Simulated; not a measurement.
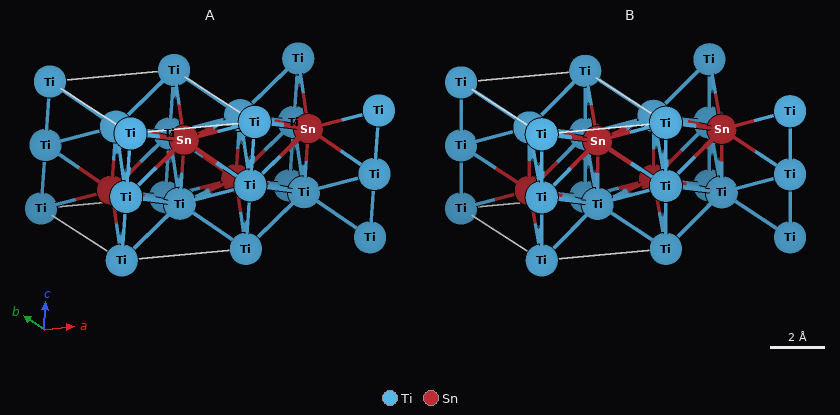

Two geometries of a crystal of Ti₂Sn (set up in P6_3/mmc): one is the relaxed structure, the other was perturbed away from it. A ball-and-stick model of the cell of the calculation, repeated 2 × 1 × 1 with one cell outlined, seen from a free direction.

These are results of DFT PBEsol, scalar-relativistic, plane waves, PAW, not measurements. (plane-wave cutoff 420 eV; k-point mesh 12 × 12 × 6; occupations gaussian; smearing width 0.1 eV; no spin polarisation)

### Which is the distorted one, and what does the distortion cost?

Structure A is the perturbed one. Shear of c along a, +6.0 %, is applied. The cell is then held and the atoms relaxed. Energy change: +11.0 meV per atom. The pressure goes from 0.0 to 0.2 GPa. The principal stresses (compression positive) are 3.5 GPa along [3 0 −2], 0.1 GPa along [1 2 0], −3.0 GPa along [1 0 1]. The drawn cell changes at constant volume: a = b unchanged at 4.693 Å, c 5.565 → 5.575 Å (+0.2 %), α 90.0° → 91.7°, β 90.0° → 86.6°. The largest moves relative to the cell, 0.004 Å, are those of Sn atoms. By element the largest moves are Sn 0.004 Å, Ti 0.004 Å. Among the bonded contacts that change: Sn–Ti 3.046 → 2.984 to 3.112 Å, Ti–Ti 3.046 → 2.980 to 3.109 Å, Sn–Ti 2.783 → 2.788 Å, Ti–Ti 2.783 → 2.788 Å. The space group (tolerance 0.01 Å) goes from P6_3/mmc (No. 194) to C2/c (No. 15).

Wall time of the runs with 6 atoms in the input, where recorded: PBEsol single point, 19 s; PBEsol relaxation, 5.5 min. They ran on one thread of Arm Neoverse V1. Launch command: `dft run input.yaml --threads 1 --pin off --max-ram 2560MiB --backend cpu --events-out ev --progress --plain --runs-dir out`. Each time covers all that its run computed. The hosts were shared with other jobs. The program was a development build.
